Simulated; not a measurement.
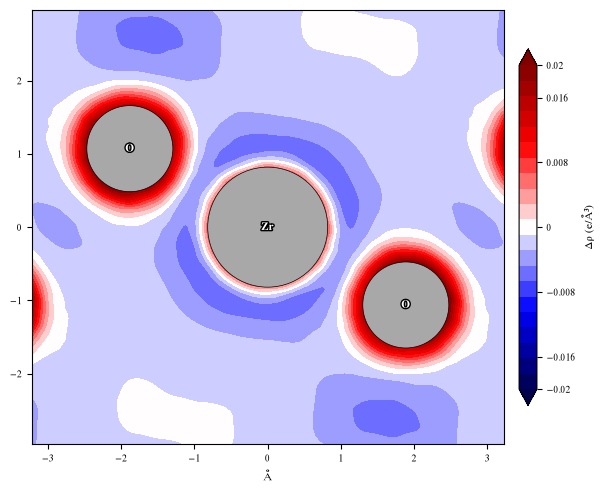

ZrO$_{2}$. Difference of the valence pseudo-densities of two functionals at the same geometry, on the (11̄0) plane of the calculation cell: one of LDA and PBE less the other.

Both computed with an electronic-structure code (plane waves, PAW), on the same k-point mesh. Grey discs cover the atomic cores.

```cif
data_structure
_symmetry_space_group_name_H-M 'P 1'
_symmetry_Int_Tables_number 1
_cell_length_a 5.4206
_cell_length_b 5.4263
_cell_length_c 5.7430
_cell_angle_alpha 107.335
_cell_angle_beta 107.322
_cell_angle_gamma 110.926
_cell_volume 134.25
loop_
_atom_site_label
_atom_site_type_symbol
_atom_site_fract_x
_atom_site_fract_y
_atom_site_fract_z
_atom_site_occupancy
Zr1 Zr 0.50000 0.00000 0.00000 1
Zr2 Zr 0.68254 0.81711 0.49966 1
Zr3 Zr 0.31746 0.18289 0.50034 1
O1 O 0.32644 0.82661 0.23045 1
O2 O 0.87397 0.03165 0.28554 1
O3 O 0.46460 0.62533 0.71211 1
O4 O 0.12603 0.96835 0.71446 1
O5 O 0.53540 0.37467 0.28789 1
O6 O 0.67356 0.17339 0.76955 1
```

Which was subtracted from which, and what does the map show?

It is PBE less LDA. Against LDA, PBE gives less density around Zr (−0.005 e/Å³ on average at 1.2 Å from the nucleus), more density around O (+0.008 e/Å³ on average at 0.7 Å from the nucleus) and a change of −0.004 e/Å³ at the midpoint of Zr–O.

Wall time of the runs with 9 atoms in the input: PBE band structure, 11 s; LDA band structure, 13 s. They ran on 4 threads of Intel Xeon Platinum 8488C (Sapphire Rapids). Launch command: `dft run input.yaml --threads 4 --pin off --max-ram 11264MiB --backend cpu --events-out ev --progress --plain --runs-dir out`. This isn't a like-for-like benchmark. The hosts were shared with other jobs. The program was a development build.
